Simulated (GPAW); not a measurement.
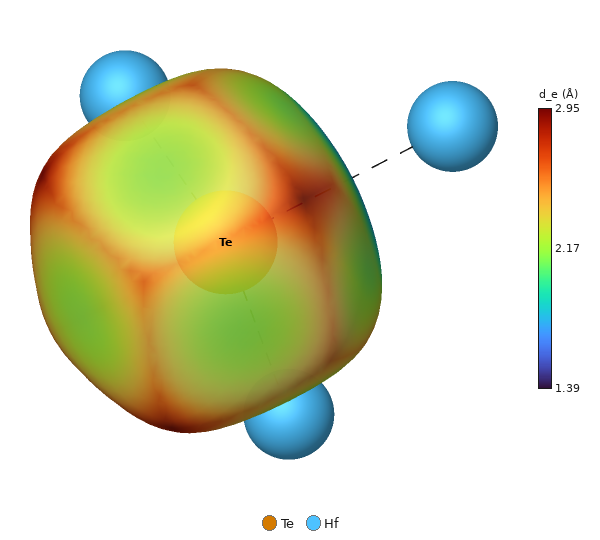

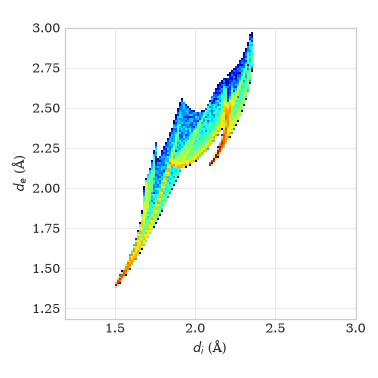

Hirshfeld surface computed for one Te atom in HfTe2 in space group P-3m1, coloured by d_e. Dashed lines lead to the closest neighbours outside. The second picture is its fingerprint plot, coloured by area on a logarithmic scale (blue little, red much).

The surface is where the fragment's share of the procrystal density (the sum of the densities of spherically averaged neutral Hartree-Fock atoms) equals one half. d_i and d_e are the distances from the surface to the nearest nucleus inside and outside. From Rb on the atoms have core potentials, so only their outer electrons count.

Source of the atomic positions: a cell listed in the Materials Project, as set up for an electronic-structure calculation.

```cif
data_structure
_symmetry_space_group_name_H-M 'P-3m1'
_symmetry_Int_Tables_number 164
_cell_length_a 3.9924
_cell_length_b 3.9924
_cell_length_c 7.0324
_cell_angle_alpha 90.000
_cell_angle_beta 90.000
_cell_angle_gamma 120.000
_cell_volume 97.07
loop_
_atom_site_label
_atom_site_type_symbol
_atom_site_symmetry_multiplicity
_atom_site_Wyckoff_symbol
_atom_site_fract_x
_atom_site_fract_y
_atom_site_fract_z
_atom_site_occupancy
Hf1 Hf 1 a 0.00000 0.00000 0.00000 1
Te1 Te 2 d 0.66667 0.33333 0.75270 1
```

What is the shortest distance from the fragment to an atom outside it?

Te–Hf, 2.89 Å.

How is the surface shared among contacts (nearest atom inside ··· nearest atom outside)?

Te···Te 58 %, Te···Hf 42 %. The surface faces 12 neighbours with more than 2 % of its area each: 9 Te + 3 Hf.

Give the size and shape of the surface.

It encloses about 29.9 Å³, has an area of about 47 Å² and a globularity of 0.98 (1 for a sphere).

Where does the fingerprint reach closest to the origin?

The smallest d_i + d_e is about 2.9 Å, which belongs to the shortest contact, Te···Hf at 2.89 Å; d_e runs from 1.39 to 2.95 Å.

Run time: a run of the PBE single point behind this (3 atoms in its input) took 61 s on one thread of Intel Xeon Platinum 8259CL (Skylake/Cascade Lake). The host was shared with other jobs, which can slow a run.
